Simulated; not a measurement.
System: In₂S₃, space group R-3c (No. 167).

The cell holds 10 atoms.

Method: volume and cell lengths of one structure relaxed by several density functionals; plane waves with PAW datasets, Γ-centred k mesh. All runs: no spin polarisation.

- occupations: Gaussian
- smearing width: 0.01 eV

The space group named is that of the starting cell.

Describe the result: the volume by functional. The cases: PBEsol; PBE+D3(BJ); PBE.

PBEsol gives 21.963 Å³/atom, PBE+D3(BJ) 22.186 Å³/atom and PBE 22.929 Å³/atom.

```json
{"functional": "PBEsol", "volume (Å³/atom)": "21.963", "gap on the k mesh (eV)": "0.449"}
{"functional": "PBE+D3(BJ)", "volume (Å³/atom)": "22.186", "gap on the k mesh (eV)": "0.479"}
{"functional": "PBE", "volume (Å³/atom)": "22.929", "gap on the k mesh (eV)": "0.253"}
```

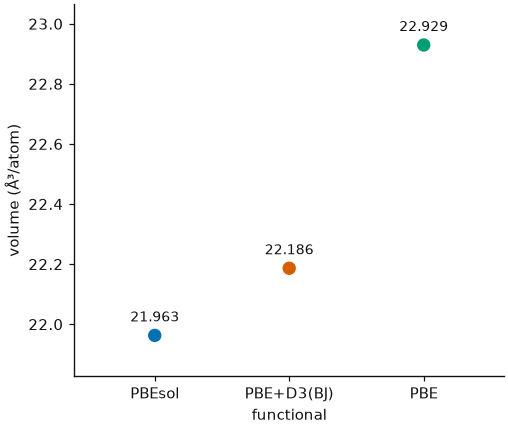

Caveats: a crossing between the sampled k points may be missed.

Wall times with 10 atoms in the input, where recorded: PBE cell relaxation, 39 s; PBEsol cell relaxation, 71 s; PBE+D3(BJ) cell relaxation, 73 s. They ran on 2 threads of Arm Neoverse V2. The times give a sense of scale, and aren't a controlled comparison. The hosts were shared, and the program was a development build.
